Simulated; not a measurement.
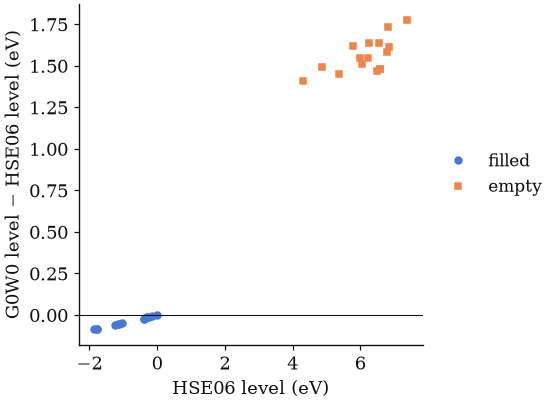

Change of each level from HSE06 to G0W0 against its HSE06 energy, both sets counted from their own valence top.

System: CsCl-type KI, space group Pm-3m (No. 221), 2 atoms in the cell, relaxed with r2SCAN; cubic a = 4.291 Å. Starting point: HSE06, built-in PAW set, no spin polarisation, no spin-orbit coupling, 4×4×4 k mesh, 420 eV cutoff, fixed occupations. Many-body step: G0W0 with empty bands 297, screening cutoff 140 eV and frequency treatment contour deformation.

### What does G0W0 do to the gap?

Over the k points that were corrected, the smallest gap goes from 4.31 eV in HSE06 (M to Γ) to 5.72 eV in G0W0 (M to Γ), a change of +1.41 eV (+33 %).

### What are the quasiparticle weights at the band edges?

The quasiparticle weight (renormalisation factor) lies between 0.81 and 0.86 for the top filled and first empty levels.

### Is the correction a rigid shift of the empty levels?

Counted from the valence top, the lowest empty level moves by +1.41 eV at Γ, +1.49 eV at M and +1.47 eV at X; over the 8 points that were corrected the shifts run from +1.41 to +1.54 eV: a spread of 0.13 eV on a mean of 1.49 eV, so one scissor shift describes this level well. The top filled level also moves against the valence top, by −0.08 eV at R.

```
k point  HSE06 direct gap (eV)  G0W0 direct gap (eV)
      Γ                   4.70                  6.13
      M                   4.87                  6.36
      X                   6.79                  8.28
```

Spin-orbit coupling is left out, which matters for I. The PAW data sets were made with another functional. The usual form of KI is rocksalt. Bands, cutoffs and mesh are finite, so these values aren't at the basis limit.

Run time: the run behind this (2 atoms in its input) took 3.3 min of wall time on 2 threads of Arm Neoverse V1, with a peak memory of 1.2 GiB. Command: `dft run input.yaml --threads 2 --pin off --max-ram 3686MiB --backend cpu --events-out ev --progress --plain --runs-dir out`. The host was shared, and the program was a development build.
